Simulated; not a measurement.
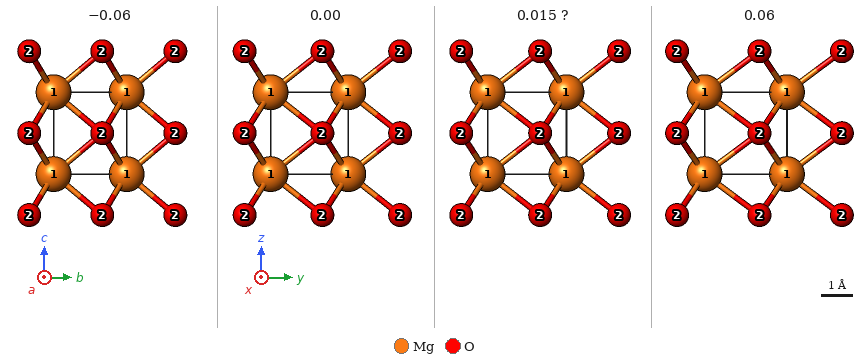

A scan of crystalline MgO (P-6m2): the cell is strained along y alone, with the atoms kept at their fractional coordinates. x, y and z are the Cartesian axes of the input. The picture is a ball-and-stick view of the cell of the calculation, seen along the a axis.

All numbers below come from an electronic-structure code, DFT PBE, scalar-relativistic, plane waves, PAW. Settings: plane-wave cutoff 420 eV; k-point mesh 12 × 12 × 8; occupations gaussian; smearing width 0.05 eV; no spin polarisation. Energies (free energies at the smearing named) are counted from the relaxed crystal.

```csv
strain,energy change (meV/atom)
−0.0600,39.6
−0.0450,21.8
−0.0300,9.4
−0.0150,2.3
0.0000,0.0
0.0150,?
0.0300,8.6
0.0450,19.0
0.0525,25.5
0.0600,33.0
```

### Fill in the missing row.

A straight line between the two neighbours gives 4.3 meV/atom. A cubic through the four nearest rows (−0.0150, 0.0000, 0.0300, 0.0450) gives, with Lagrange weights, (−0.1667)(2.3) + (0.6667)(0.0) + (0.6667)(8.6) + (−0.1667)(19.0) = 2.2 meV/atom. The calculation gives 2.2 meV/atom, so the cubic is right to the digits shown and the straight line 2.1 meV/atom too high, as the curve bends upwards here.

The whole profile:

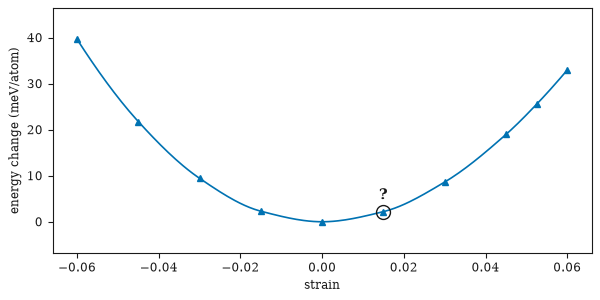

Timing: 10 of the runs behind this (PBE single point; inputs of 2 atoms) took 1 to 3.4 s of wall time each (median 2.3 s), on one thread of Intel Xeon 6975P-C (Granite Rapids). Launch command: `dft run input.yaml --threads 1 --pin off --max-ram 2560MiB --backend cpu --events-out ev --progress --plain --runs-dir out`. The hosts were shared, and the program was a development build.
